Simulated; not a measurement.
System: TiAu, space group Pm-3m (No. 221), 2 atoms in the cell.

```yaml
crystal:
  lattice:
    - [3.27894, 0.00000, 0.00000]
    - [0.00000, 3.27894, 0.00000]
    - [0.00000, 0.00000, 3.27894]
  atoms:
    - { symbol: Ti, position: [0.50000, 0.50000, 0.50000] }
    - { symbol: Au, position: [0.00000, 0.00000, 0.00000] }
```

Level of theory: DFT, PBEsol, PAW with the program's default frozen-core files, scalar-relativistic, spin-polarised, 10×10×10 k mesh, 420 eV cutoff, Fermi-Dirac smearing of 0.03 eV.

What will the band structure look like? The path is Γ–X–M–Γ–R–X–R–M.

A metal: bands cross the Fermi level along this path. Bands cross the Fermi level on Γ–X, X–M, M–Γ, Γ–R, R–X and X–R, and not on R–M. At Γ the nearest levels lie 0.08 eV below and 0.77 eV above the Fermi level.

The cell is at −7 GPa in this functional. Spin-orbit coupling is left out, which matters for Au.

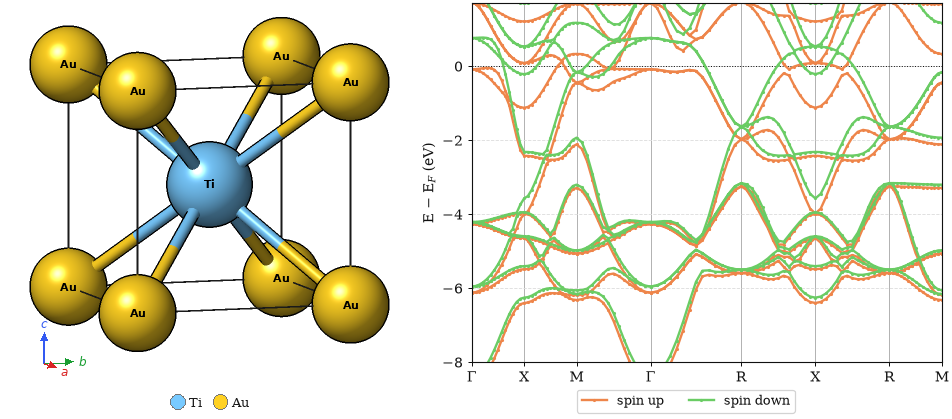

Band structure, beside the structure. Energies are counted from the Fermi level. The path runs straight from each named point to the next.

The run behind this (2 atoms in its input) took 22 s of wall time on one thread of Arm Neoverse V1, with a peak memory of 0.45 GiB. Command: `dft run input.yaml --threads 1 --pin off --max-ram 3072MiB --backend cpu --events-out ev --progress --plain --runs-dir out`. The host was shared, so the time is rough. The program was a development build.
